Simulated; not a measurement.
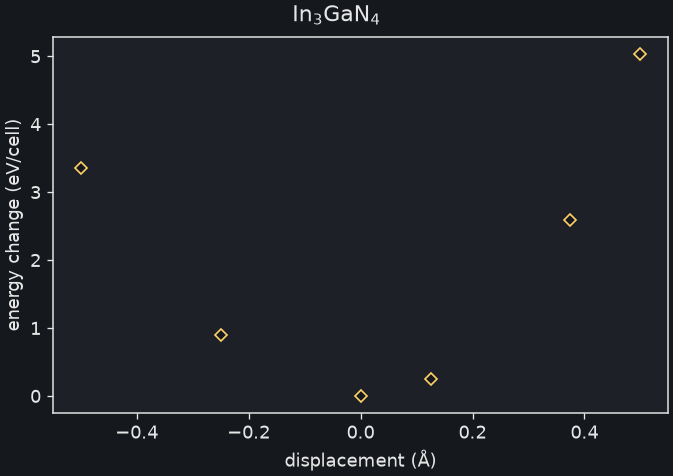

Plotted: energy change against displacement for In₃GaN₄, space group P3m1 (No. 156).

Structure:
```
CELL_PARAMETERS angstrom
3.49063 0.00000 0.00000
-1.74531 3.02297 0.00000
0.00000 0.00000 11.36560
ATOMIC_POSITIONS crystal
In 0.00000 0.00000 0.74952
In 0.33333 0.66667 0.00877
In 0.33333 0.66667 0.49010
Ga 0.00000 0.00000 0.24660
N 0.00000 0.00000 0.07483
N 0.00000 0.00000 0.55777
N 0.33333 0.66667 0.29625
N 0.33333 0.66667 0.81697
```

Calculation: all atoms of one element of a crystal moved along a line, all else fixed, by plane-wave density functional theory with PAW datasets, free energies less that of the undisturbed cell; scalar-relativistic. Level: PBE, no spin polarisation.

- wave cutoff: 420 eV
- k mesh: 12×12×4
- occupations: Gaussian
- smearing width: 0.15 eV
- k shift: (0, 0, 0) (mesh steps)
- start: relaxed
- moved element: In
- direction: (−0.8094, −0.4673, 0.3555) (Cartesian unit vector)

> Is the given structure stable along this path?

Yes: the energy rises on both sides of the starting structure, which is therefore a minimum along this path.

Timing: 6 of the runs behind this (PBE single point; inputs of 8 atoms) needed 19 to 42 s of wall time each (median 35 s), on 2 threads of Intel Xeon Platinum 8259CL (Skylake/Cascade Lake). The hosts were shared, so the times are rough. The program was a development build.
